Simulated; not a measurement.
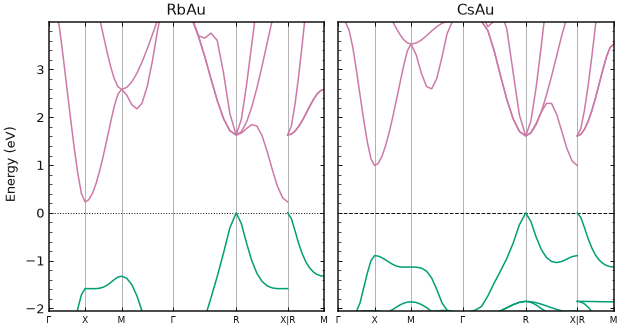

Band structures of two compounds with space group Pm-3m and 2 atoms in the cell that differ in one element, each in its own cell. Zero is the valence-band top, or the Fermi level for a metal. Computed with an electronic-structure code: DFT, PBE, plane waves, PAW, no spin polarisation.

Q: What does putting Cs in place of Rb do to the gap?

A: Gaps along the path: RbAu 0.23 eV (indirect), at 34.5 Å³ per atom; CsAu 0.99 eV (indirect), at 39.1 Å³ per atom. Going from Rb to the heavier Cs widens the gap by 0.76 eV.

Spin-orbit coupling is left out, which matters for Au.

Time and hardware: of two timed runs behind this (PBE band structure), the shorter took 1.2 s of wall time and the longer 1.5 s, on 2 threads of Arm Neoverse V2 or Intel Xeon Platinum 8488C (Sapphire Rapids). Shared hosts; development build.
